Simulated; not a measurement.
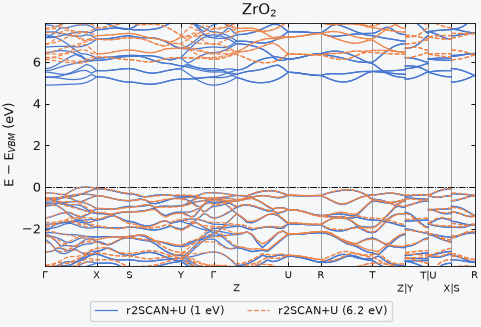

Band structures of ZrO₂, space group Pnma (No. 62), 12 atoms in the cell (a = 7.67 Å, b = 3.45 Å, c = 5.43 Å, α = 90.00°, β = 90.00°, γ = 90.00°), by two methods on the same cell. Each is counted from its own valence-band top.

> What changes from one method to the other?

r2SCAN+U (1 eV) gives a gap of 4.88 eV along the path and r2SCAN+U (6.2 eV) gives a gap of 5.93 eV along the path. Over the top 3 filled bands the two differ by 0.02 eV on average.

Settings. r2SCAN+U (1 eV): Zr d U = 1 eV, built-in PAW, no spin polarisation, no spin-orbit coupling, 4×8×5 k mesh, 500 eV cutoff, Fermi-Dirac smearing of 0.05 eV. r2SCAN+U (6.2 eV): Zr d U = 6.2 eV, built-in PAW, no spin polarisation, no spin-orbit coupling, 4×8×5 k mesh, 500 eV cutoff, Fermi-Dirac smearing of 0.05 eV.

In reduced coordinates of the cell that was run, X is (0, 0.5, 0), S is (0, 0.5, 0.5), Y is (0, 0, 0.5), Z is (0.5, 0, 0), U is (0.5, 0.5, 0), R is (0.5, 0.5, 0.5) and T is (0.5, 0, 0.5). The cell is at 1 GPa in r2SCAN+U (1 eV) and 8 GPa in r2SCAN+U (6.2 eV). The PAW data sets were made with another functional. The usual form of ZrO2 is monoclinic.

Timing: of two timed runs behind this (r2SCAN+U band structure; inputs of 12 atoms), the shorter took 37 s of wall time and the longer 46 s, on 4 threads of Arm Neoverse V1 or Arm Neoverse V2. The hosts were shared with other jobs. The program was a development build.
